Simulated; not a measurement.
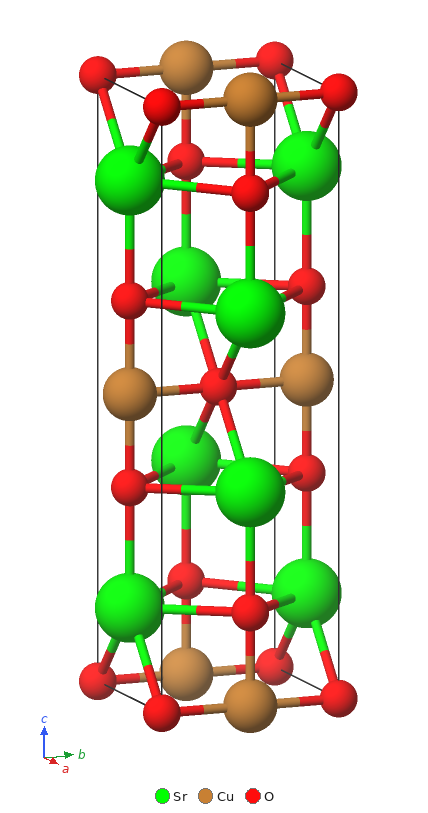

View slightly off an axis, drawn as a ball-and-stick model. The lines enclose the conventional unit cell; boundary atoms appear with their images. Cell: a = 3.53 Å, b = 3.96 Å, c = 12.85 Å, α = 90.00°, β = 90.00°, γ = 90.00°.

Shown is a structure as deposited in the Crystallography Open Database, scaled to 104.0 % of the listed volume, as it stood before any relaxation. The program was used for an electronic-structure calculation on it.

Question: What can be read from this drawing?

Answer: Its composition is Sr2CuO3. The atoms follow space group Immm (No. 71); the Bravais lattice is body-centred orthorhombic. It has 12 atoms to the cell (4 Sr, 2 Cu, 6 O). About every Sr there are seven O at about 2.6 to 2.7 Å. Each Cu is bonded to four O in a square planar arrangement at about 2.0 Å. O takes two kinds of site: 4j with five Sr and one Cu in a distorted octahedral arrangement (about 2.6 to 2.7 Å to Sr, 2.0 Å to Cu); 2a with four Sr and two Cu in a distorted octahedral arrangement (about 2.6 Å to Sr, 2.0 Å to Cu). With all bonds counted the structure is a three-dimensional framework. Leaving out the bonds to Sr, what remains is CuO3 chains along [010].

Level of theory and settings: DFT, PAW plane waves, r2SCAN, a plane-wave cutoff of 500 eV, k-points about 0.33 Å⁻¹ apart, Methfessel-Paxton smearing of 0.048 eV, collinear spins.

Question: Which atoms carry magnetic moments in this run, and how do they order?

Answer: The state reached is antiferromagnetic. Sizes: Cu 0.5 μB; net moment 0.0 μB in the run's cell of 12 atoms.

Question: How large a gap does the method give, if there is one?

Answer: A semiconductor at this level, with a gap of 1.15 eV on the k-mesh.

Question: What are the atomic charges by Bader's partition?

Answer: Sr +1.57 e; Cu +0.93 e; O -1.39 to -1.29 e.

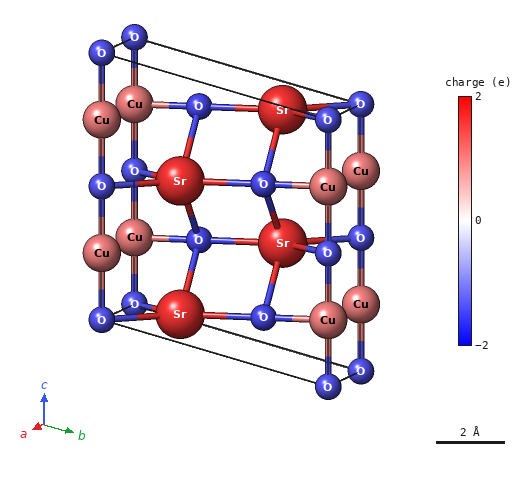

The atoms coloured by those charges. The run's cell of 12 atoms is drawn in a reduced setting, so axes and origin can differ from the first picture.

Question: Are forces and stress small enough to call this relaxed?

Answer: No. The largest force is 0.12 eV/Å, on Sr. The pressure is -3.9 GPa, so the cell would contract.

The run behind this (12 atoms in its input) needed 5.1 min on 2 threads (processor not recorded). The program was a development build.
